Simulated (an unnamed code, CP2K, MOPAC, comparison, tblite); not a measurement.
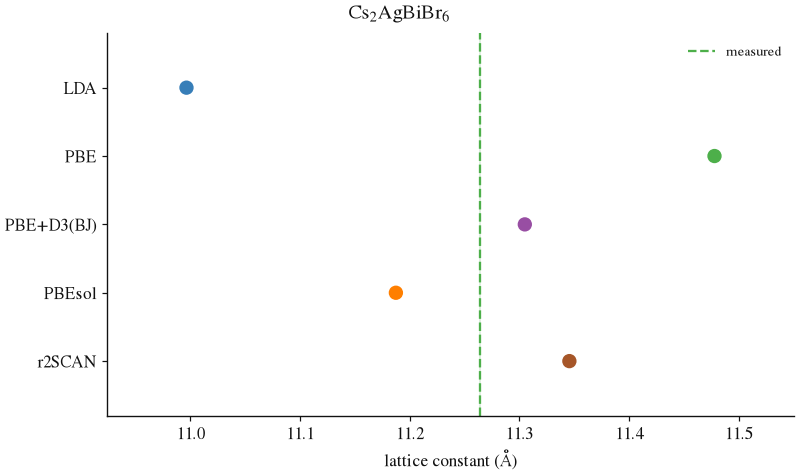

Computed with the unnamed code: density functional and related methods for the ideal system with static nuclei, beside a published experiment.

Lattice constant a (Fm-3m, standard setting) by several levels of theory beside the measured value for Cs₂AgBiBr₆, space group Fm-3m (No. 225).

The measurement: X-ray diffraction, Cu K-alpha; solution-processed polycrystalline film on quartz glass, low-pressure assisted method.

Settings: LDA: 420 eV, k mesh 4×4×4, own relaxed cell; PBE: 420 eV, k mesh 4×4×4, own relaxed cell; PBE+D3(BJ): 420 eV, k mesh 4×4×4, own relaxed cell; PBEsol: 420 eV, k mesh 4×4×4, own relaxed cell; r2SCAN: 500 eV, k mesh 4×4×4, own relaxed cell.

The measured value is 11.2640 ± 0.0008 Å. Nearest: PBE+D3(BJ). From nearest to farthest: PBE+D3(BJ) 11.30 (+0.4 %); PBEsol 11.19 (−0.7 %); r2SCAN 11.35 (+0.7 %); PBE 11.48 (+1.9 %); LDA 11.00 (−2.4 %) (values in Å). The measurement lies within the span of the levels: LDA falls short and PBE overshoots, the usual pattern of over- and underbinding.

Note: about the measurement: polycrystalline film on quartz; measurement temperature not stated; about the measurement and the calculation: same cubic cell parameter of the same Fm-3m phase; measured on a film at unstated temperature, computed with static nuclei; runs made as convergence tests (coarser mesh, lower cutoff, thinner slab) are left out here.

Notes kept with the whole set of runs made for this paper; some concern runs or levels that aren't shown here:
- values of PBEsol for dielectric response are left out as unreliable at these settings
- Levels with a program named in square brackets are cheap methods (force fields, semi-empirical and tight-binding models, small bases), run as shipped; force fields were fitted by their makers to measured properties of such substances, so their agreement is no prediction.
- Functionals with unscreened exact exchange ran on a coarse mesh, on which their gaps converge slowly.
- Levels not marked +SOC leave out spin-orbit coupling, which matters for the bands of elements this heavy.
- Cells, moduli and phonons were computed without spin-orbit coupling.
- The levels marked 'coarse k mesh' or 'cutoff lowered' are unconverged on purpose, to show what the saving costs.
- A check of the database entry that serves as start cell says: differs from other determinations; not checked by hand. It is no reference to that extent; relaxed levels don't depend on it.
- Finished on this crystal but giving none of the quantities compared: PBEsol+SOC.

Run times, for example: PBE single point in the unnamed code (6 runs), 1.4 to 3 s each on 2 threads; PBEsol cell relaxation in the unnamed code, 6.9 s on 4 threads; PBE cell relaxation in the unnamed code, 10 s on 4 threads; LDA cell relaxation in the unnamed code, 13 s on 4 threads; r2SCAN single point in the unnamed code (2 runs), 4.1 to 29 s each on 4 to 8 threads. Each time covers all that its run computed. The hosts were shared, so the times are rough. The unnamed code was a development build.
